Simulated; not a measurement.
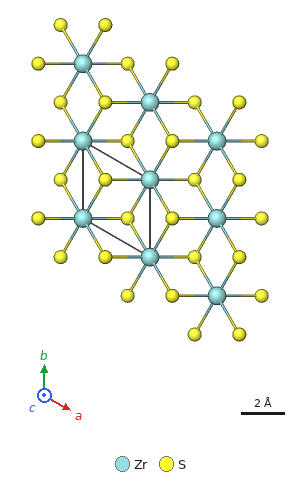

A scan of solid ZrS$_{2}$ (P-3m1): the cell is strained along x alone, with the atoms kept at their fractional coordinates. x, y and z are the Cartesian axes of the input. The picture shows the reference cell. Style: ball-and-stick. Shown: the cell of the calculation, repeated 2 × 2 × 2 with one cell outlined, along the c axis.

The calculation used DFT PBE+D3(BJ), scalar-relativistic, plane waves, PAW. (plane-wave cutoff 420 eV; k-point mesh 12 × 12 × 6; occupations gaussian; smearing width 0.05 eV; no spin polarisation). Energies (free energies at the smearing named) are counted from the relaxed crystal.

```
CELL_PARAMETERS angstrom
3.63502 0.00000 0.00000
-1.81751 3.14802 0.00000
0.00000 0.00000 5.72275
ATOMIC_POSITIONS crystal
Zr 0.00000 0.00000 0.00000
S 0.33333 0.66667 0.25525
S 0.66667 0.33333 0.74475
```

Give the energy at each point (the strain: −0.1000, −0.0750, −0.0500, −0.0250, 0.0000, 0.0250, 0.0500, 0.0750, 0.0875, 0.1000).

```csv
strain,ΔE (meV/atom)
−0.1000,156.6
−0.0750,83.3
−0.0500,34.9
−0.0250,8.2
0.0000,0.0
0.0250,7.5
0.0500,28.3
0.0750,60.3
0.0875,79.9
0.1000,101.6
```

Of the computed points the lowest is at the strain 0.00, 0.0 meV/atom. The distortion takes the space group from P-3m1 to C2/m. At the strain −0.10 the cell of the drawing goes a 3.635 → 3.272 Å, b 3.635 → 3.548 Å, γ 120.0° → 117.5°. The band gap on the mesh, 0.66 eV in the reference, closes at −0.10.

Run times: 10 of the runs behind this (PBE+D3(BJ) single point; inputs of 3 atoms) took 6.9 to 27 s of wall time each (median 17 s), on one thread of AMD EPYC 7R43 (Zen 3). Launch command: `dft run input.yaml --threads 1 --pin off --max-ram 2560MiB --backend cpu --events-out ev --progress --plain --runs-dir out`. The hosts were shared with other jobs. The program was a development build.
